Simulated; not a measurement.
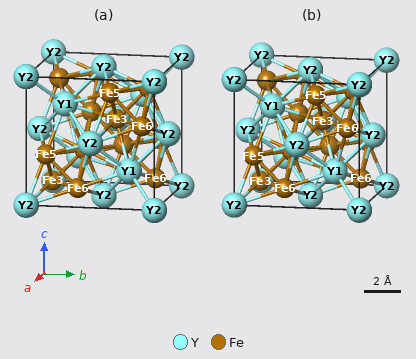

The structure of solid YFe2 (set up in Fd-3m) before (left) and after (right) a relaxation, at one scale.

A ball-and-stick model of the conventional cell (4 times the calculation's cell), seen slightly off an axis. Lengths and directions refer to the drawn axes.

Case: antiferromagnetic in the cell, signs +-++--.

Theory: DFT PBE, scalar-relativistic, plane waves, PAW. Settings: plane-wave cutoff 420 eV; k-point mesh 8 × 8 × 8; occupations gaussian; smearing width 0.1 eV; collinear spin; cell and atoms relaxed; force threshold 0.01 eV/Å; at most 60 steps.

Question: What changed between the two?

Answer: The energy falls by 98.7 meV per cell of the calculation in 4 accepted moves (5 points after the start). Pressure: −5.24 GPa at the start and 0.00 GPa at the end. At 1 point the geometry stayed and the basis and grid were re-selected for the new cell (energy shift of 1.3 meV per cell of the calculation at most each time). No atom moves by more than 0.005 Å relative to the cell. The volume changes by −5.4 %, with a 7.349 → 7.307 Å (−0.6 %), b = c 7.349 → 7.169 Å (−2.5 %). Near-neighbour distances that change, for instance: Fe–Y 3.047 → 2.977 Å, Fe–Fe 2.598 → 2.535 Å, Y–Y 3.182 → 3.124 Å, Fe–Fe 2.598 → 2.559 Å. The space group (tolerance 0.01 Å) goes from Fd-3m (No. 227) to I4_1/amd (No. 141). The run may lie on a higher electronic state than the lowest, so the end point isn't shown to be the ground-state structure. Cost: 10 min on 1 thread of INTEL(R) XEON(R) PLATINUM 8581C CPU @ 2.30GHz (Emerald Rapids), with other jobs on the host, peak memory 1.1 GiB.
